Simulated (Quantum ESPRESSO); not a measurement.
## A series of single points on SiO$_{2}$

System: SiO$_{2}$ (12 atoms in the cell).
Method: Kohn-Sham DFT of a periodic cell, PBE, SG15 PBE 1.2, no spin polarisation (Quantum ESPRESSO 7.5).

The 7 runs differ only in the geometry, by an even scaling of the cell at fixed fractional positions. The structure derives from a Materials Project entry.

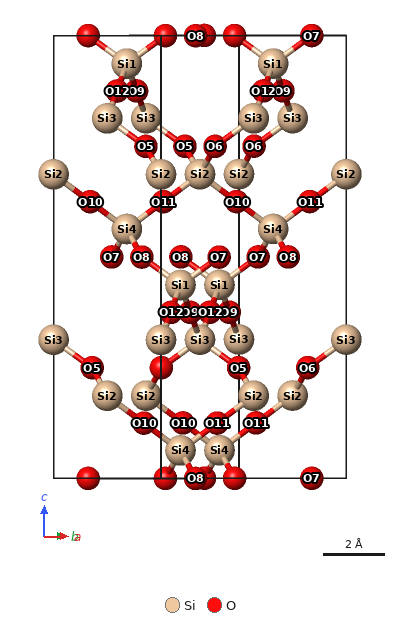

Figure 1. The structure of run 4 (ball-and-stick view of the cell 4 times as large as that of the calculation, set on its symmetry axes, seen at an oblique angle; atoms are numbered from 1 in the order of the input).

## Input of run 4
```
&CONTROL
  calculation = 'scf'
  prefix = 'pwscf'
  outdir = './tmp'
  pseudo_dir = './pseudo'
  tprnfor = .true.
  tstress = .true.
  disk_io = 'nowf'
/
&SYSTEM
  ibrav = 0
  nat = 12
  ntyp = 2
  ecutwfc = 88
  nbnd = 43
  occupations = 'smearing'
  smearing = 'fd'
  degauss = 0.00367493
/
&ELECTRONS
  conv_thr = 2.4d-09
  electron_maxstep = 120
  mixing_beta = 0.5
/
ATOMIC_SPECIES
Si    28.0850 Si_ONCV_PBE-1.2.upf
O     15.9990 O_ONCV_PBE-1.2.upf
CELL_PARAMETERS angstrom
   0.0000000000    4.7162571100    7.3627753715
   2.3595806657    0.0000000000    7.3627753715
   2.3595806657    4.7162571100    0.0000000000
ATOMIC_POSITIONS crystal
Si     0.9367689200    0.9367689200    0.5632310800
Si     0.6867689200    0.6867689200    0.3132310800
Si     0.3132310800    0.3132310800    0.6867689200
Si     0.5632310800    0.5632310800    0.9367689200
O      0.0634396000    0.4365604000    0.0634396000
O      0.4365604000    0.0634396000    0.4365604000
O      0.8134396000    0.1865604000    0.8134396000
O      0.1865604000    0.8134396000    0.1865604000
O      0.1250000000    0.6250000000    0.6250000000
O      0.6250000000    0.6250000000    0.6250000000
O      0.6250000000    0.6250000000    0.1250000000
O      0.6250000000    0.1250000000    0.6250000000
K_POINTS automatic
5 5 5 0 0 0
```

Command:
```bash
OMP_NUM_THREADS=1 mpirun -n 2 pw.x -nk 2 -in pw.in > pw.out
```

Lattice vectors (Å) and fractional positions of run 4:
```
   0.000000    4.716257    7.362775
   2.359581    0.000000    7.362775
   2.359581    4.716257    0.000000
Si  0.936769  0.936769  0.563231
Si  0.686769  0.686769  0.313231
Si  0.313231  0.313231  0.686769
Si  0.563231  0.563231  0.936769
O   0.063440  0.436560  0.063440
O   0.436560  0.063440  0.436560
O   0.813440  0.186560  0.813440
O   0.186560  0.813440  0.186560
O   0.125000  0.625000  0.625000
O   0.625000  0.625000  0.625000
O   0.625000  0.625000  0.125000
O   0.625000  0.125000  0.625000
```

Run 3 differs from it as follows:
```diff
-   0.0000000000    4.7162571100    7.3627753715
-   2.3595806657    0.0000000000    7.3627753715
-   2.3595806657    4.7162571100    0.0000000000
+   0.0000000000    4.6846034240    7.3133592828
+   2.3437440767    0.0000000000    7.3133592828
+   2.3437440767    4.6846034240    0.0000000000
```

## Results, with one run withheld

| run | volume per atom (Å³) | free energy per atom, from the lowest run given (meV) | pressure (GPa) | gap on the mesh (eV) |
| --- | --- | --- | --- | --- |
| 1 | 12.837 | 72.75 | 19.48 | 6.19 |
| 2 | 13.110 | 43.74 | 14.61 | 6.07 |
| 3 | 13.383 | ? | ? | ? |
| 4 | 13.656 | 8.75 | 6.16 | 5.82 |
| 5 | 13.929 | 1.40 | 2.49 | 5.69 |
| 6 | 14.202 | 0.00 | −0.83 | 5.55 |
| 7 | 14.475 | 4.05 | −3.86 | 5.41 |

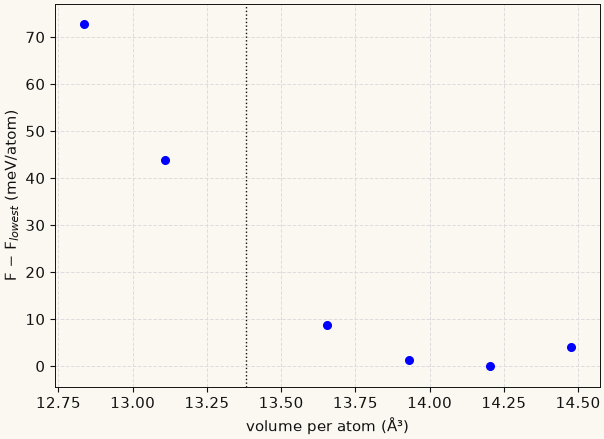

Figure 2. Free energy per atom of the runs given; the dotted line marks run 3.

Estimate the energy of run 3 from the others.

A cubic polynomial in V^(−2/3) (the Birch–Murnaghan form), fitted to the 6 runs given, misses them by at most 0.01 meV per atom. With x = V^(−2/3) − 0.17482 Å⁻², it reads F = 7.8171 + 4269.8 x + 5.6913e+05 x² − 3.0018e+05 x³ (meV per atom). At run 3 it gives 22.65 meV per atom, and the run itself gives 22.64. The slope of the fit gives a pressure −dF/dV of 10.20 GPa there, and the run prints 10.18 GPa. The fit has its minimum at 14.132 Å³ per atom, where V d²F/dV² gives 169 GPa. Cell shape and fractional positions are held, so this is the stiffness under even scaling; the relaxed bulk modulus wasn't computed. The gap on the mesh goes, without turning, from 6.19 eV in run 1 to 5.41 eV in run 7; run 3 has 5.95 eV. These are gaps of this functional on this mesh, which can miss the band edges; they aren't the measured gap.

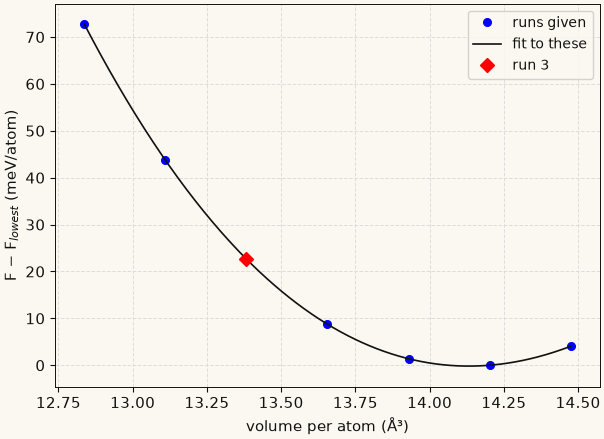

Figure 3. The fit and the withheld run.

## Some lines of the output (run 3)
```
[...]
     total energy              =    -287.83942009 Ry
     total energy              =    -288.35776424 Ry
     total energy              =    -288.36666739 Ry
     total energy              =    -288.36805288 Ry
     total energy              =    -288.36832161 Ry
     total energy              =    -288.36841177 Ry
     total energy              =    -288.36842281 Ry
     total energy              =    -288.36842264 Ry
     total energy              =    -288.36842294 Ry
     the Fermi energy is     6.6129 ev
!    total energy              =    -288.36842295 Ry
     The total energy is F=E-TS. E is the sum of the following terms:
     Computing stress (Cartesian axis) and pressure
          total   stress  (Ry/bohr**3)                   (kbar)     P=      101.80
```

Time and hardware: 7 timed runs behind this (PBE single point; inputs of 12 atoms) took 4.2 to 5.5 min of wall time each (median 4.5 min), on 2 MPI ranks of Arm Neoverse V2. The hosts were shared, so the times are rough.
